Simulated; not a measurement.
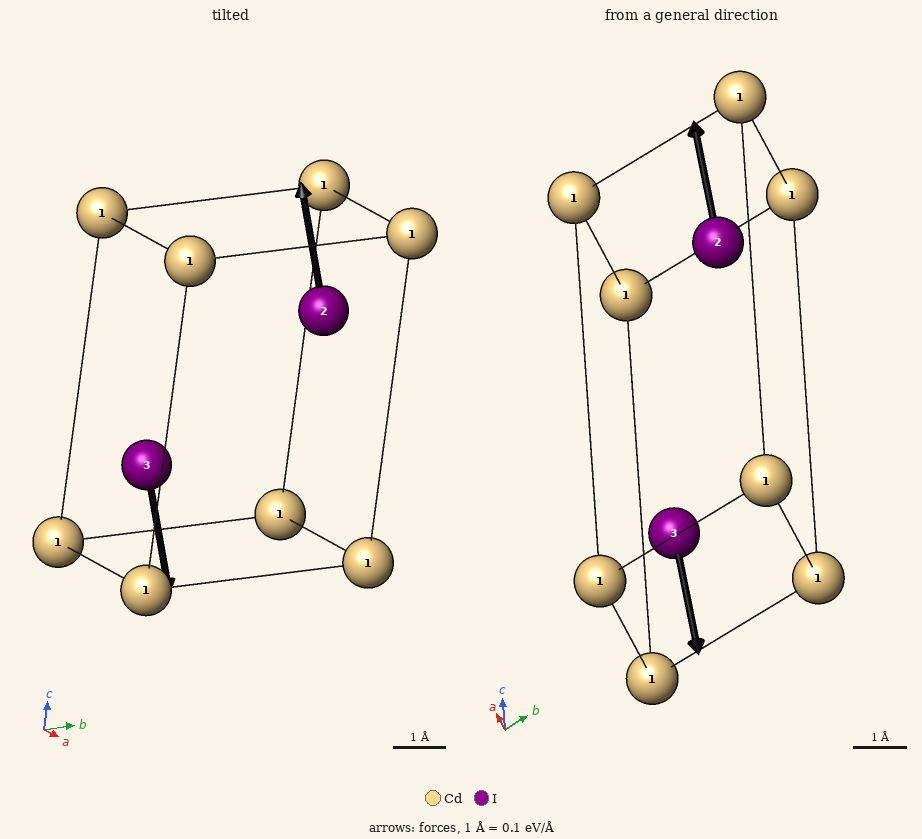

Crystal structure, spheres-only style, seen slightly off an axis and from a general direction. The lines enclose the cell (the run's own, in a reduced setting); boundary atoms appear with their images. The arrows are the computed forces on the atoms.

System: CdI$_{2}$. The numbers come from DFT PBE, scalar-relativistic, plane waves, PAW, using wavefunction cutoff 420 eV, k-points about 0.19 Å⁻¹ apart, Gaussian smearing of 0.02 eV, no spin polarisation.

Is the structure at a minimum of the energy?

No. The atoms still feel forces of up to about 0.22 eV/Å, far above a usual threshold of 0.01 to 0.03 eV/Å.

Which atom carries the strongest force?

I2 and I3, about 0.22 eV/Å.

The structure comes from a structure as deposited in the Crystallography Open Database, with elements exchanged, so it need not be a known form of the compound. The cell was then strained or its atoms displaced on purpose. It was run through an electronic-structure code as a DFT input.

Timing: the PBE single point behind this (3 atoms in its input) took 14 s (wall time) on one thread (processor not recorded). The program was a development build.
